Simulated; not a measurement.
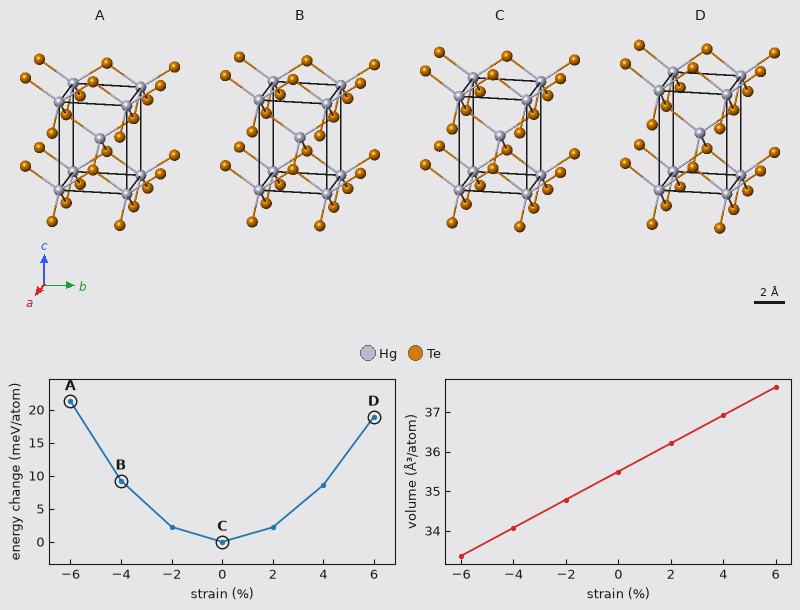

Members of a series of calculations on crystalline HgTe (set up in F-43m), marked on the first curve. The picture is a ball-and-stick view of the cell of the calculation, seen slightly off an axis.

These are results of an electronic-structure code, DFT r2SCAN, scalar-relativistic, plane waves, PAW, not measurements. (plane-wave cutoff 500 eV; k-point mesh 12 × 12 × 8; occupations gaussian; smearing width 0.1 eV; no spin polarisation)

### Describe the series.

Strain along c alone, the other axes held, atoms relaxed. A (strain −6.0 %): energy change 21.3 meV/atom, volume 33.37 Å³ per atom. B (strain −4.0 %): energy change 9.3 meV/atom, volume 34.08 Å³ per atom. C (strain 0.0 %): energy change 0.0 meV/atom, volume 35.49 Å³ per atom. D (strain 6.0 %): energy change 18.9 meV/atom, volume 37.62 Å³ per atom. The rest compares A with D. The drawn cell changes as follows: a = b unchanged at 4.648 Å, c 6.178 → 6.967 Å (+12.8 %); the volume changes by +12.8 %. Among the bonded contacts that change: Hg–Te 2.790 → 2.904 Å.

Timing: 7 of the runs behind this (r2SCAN single point; inputs of 4 atoms) took 2.7 to 4.5 min of wall time each (median 2.9 min), on one thread of Arm Neoverse N1 or Arm Neoverse V1. The hosts were shared with other jobs. The program was a development build.
